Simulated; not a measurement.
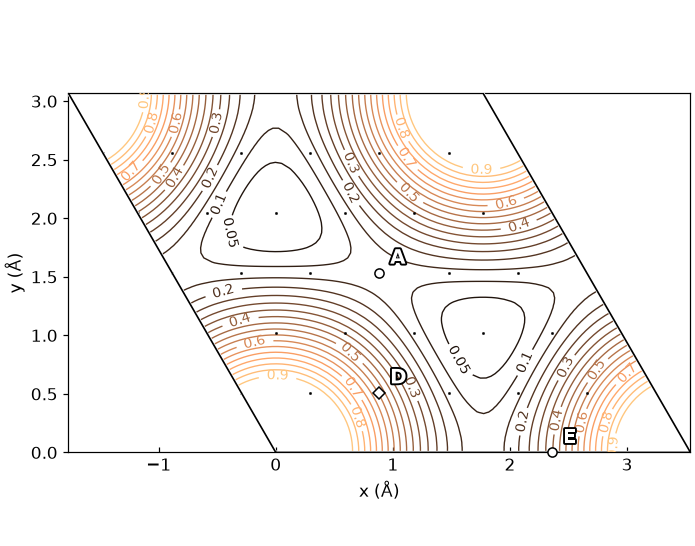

A bilayer of two PtS₂ sheets (1T type) (6 atoms in the cell). The upper layer of a bilayer is slid over the lower one; relaxed at each slide: nothing; the origin of the map has S4 above S3; the distance between the facing planes is held at 3.84 Å. Places are given modulo a cell vector. The map is drawn in real space over the plane of the slide. The scan uses a 6 × 6 grid; 10 points were computed and 26 follow by symmetry. All energies are given in meV/Å² relative to the lowest grid point. At a held distance the lowest stacking need not be the one that binds best once the distance relaxes. Level of theory: DFT PBE+D3(BJ), scalar-relativistic, plane waves, PAW. Settings: cutoff 420 eV, k-mesh 9×9×1, gaussian smearing 0.05 eV, no spin polarisation.

In the figure: contour lines labelled in meV/Å² (none above 0.9), dots at the grid points, the outline of one cell of the plane, lettered points. Between grid points the surface is interpolated.

Question: Is A the lowest point of the computed grid?

Answer: No. A lies 0.12 meV/Å² above the lowest grid point, which is at (2/6, 4/6) of the cell vectors.

Question: What kind of point is each of A, D, E: minimum, saddle, maximum or slope?

Answer: A: saddle point; D: on a slope; E: on a slope. (In these two coordinates alone; a stationary point may lie a little off the grid point.)

PAW datasets: the set soft_1.

The run behind this (6 atoms in its input) took 5.6 min on one thread of Arm Neoverse V1. Command: `dft run input.yaml --threads 1 --pin off --max-ram 3072MiB --backend cpu --events-out ev --progress --plain --runs-dir out`. The host was shared, and the program was a development build.
